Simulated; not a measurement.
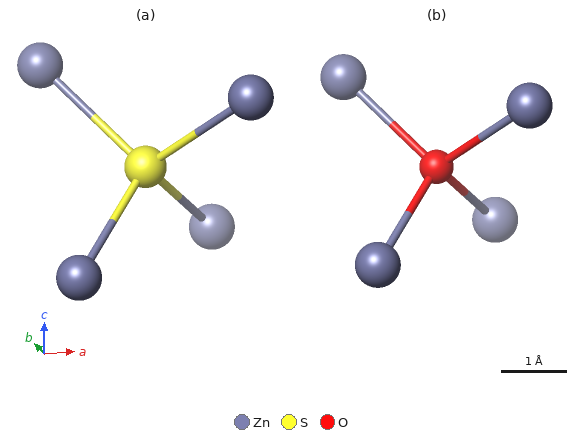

Left: perfect ZnS. Right: the same region with one point defect, after relaxing the atoms in a supercell of 32 sites. A ball-and-stick model of the atoms within 3.3 Å of one point, seen slightly off an axis.

Method: DFT PBE, scalar-relativistic, plane waves, PAW. Set-up: plane-wave cutoff 420 eV; k-point mesh 2 × 2 × 2; occupations gaussian; smearing width 0.01 eV; mesh shifted by (0.5, 0.5, 0.5); collinear spin. The cell is small and the k-mesh coarse, so the numbers are rough. A uniform background neutralises the charged cell. The axes drawn are those of the host's conventional cell.

Which defect is it?

Answer. A sulfur atom is replaced by oxygen.

The charge state of the cell is +1.

What does the relaxation do around it?

Answer. In the host the S atom has 4 Zn at 2.36 Å; the O atom ends with 4 Zn at 2.08 Å. Of the host's atoms, a zinc atom moves furthest from its site, by 0.27 Å.

Wall times with 32 atoms in the input, where recorded: PBE single point, 16 s on 4 threads of Arm Neoverse V1; PBE relaxation, 60 s on 4 threads of Intel Xeon Platinum 8488C (Sapphire Rapids). This isn't a like-for-like benchmark. The machines were shared, and the program was a development build.
